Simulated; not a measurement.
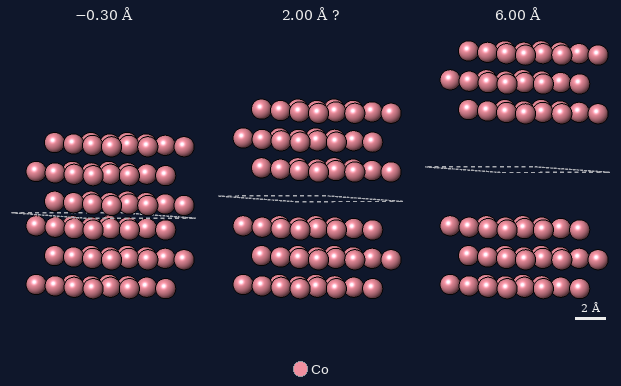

Solid Co (P6_3/mmc): the crystal is pulled apart rigidly along the normal of the (0 0 1) plane of the conventional cell, at a cut between a plane of Co below and one of Co above, 2.02 Å apart. One cut stands in each cell, which starts 12.1 Å high; nothing is relaxed, and the dashed outline marks the cut. The picture is a spheres-only view of the layers on both sides of the cut, seen from the side, nearly along the cut plane.

All numbers below come from an electronic-structure code, DFT PBE, scalar-relativistic, plane waves, PAW. (plane-wave cutoff 420 eV; k-point mesh 27 × 27 × 5; occupations gaussian; smearing width 0.15 eV; collinear spin). Energies (free energies at the smearing named) are counted from the relaxed crystal.

| opening (Å) | ΔE per area (J/m²) |
| --- | --- |
| −0.30 | 1.100 |
| 0.00 | 0.000 |
| 0.25 | 0.360 |
| 0.50 | 1.080 |
| 1.00 | 2.523 |
| 1.50 | 3.456 |
| 2.00 | ? |
| 3.00 | 4.290 |
| 6.00 | 4.354 |

**One row is withheld. What is its energy?**

A straight line between the two neighbours gives 3.734 J/m². A cubic through the four nearest rows (1.00, 1.50, 3.00, 6.00) gives, with Lagrange weights, (−0.4000)(2.523) + (1.1852)(3.456) + (0.2222)(4.290) + (−0.0074)(4.354) = 4.008 J/m². The calculation gives 3.950 J/m², so the cubic is 0.058 J/m² too high and the straight line 0.216 J/m² too low, as the curve bends downwards here.

The whole profile:

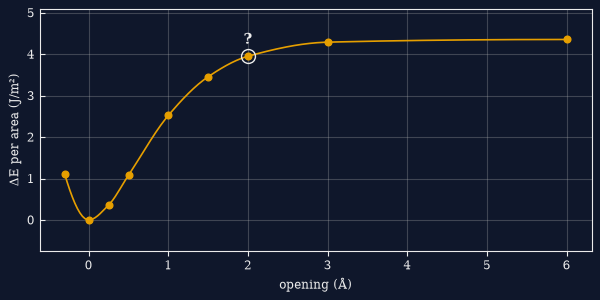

Run times: 9 of the runs behind this (PBE single point; inputs of 6 atoms) took 23 to 73 s of wall time each (median 59 s), on 2 threads of AMD EPYC 9R45 (Zen 5). Launch command: `dft run input.yaml --threads 2 --pin off --max-ram 5120MiB --backend cpu --events-out ev --progress --plain --runs-dir out`. The hosts were shared, so the times are rough. The program was a development build.
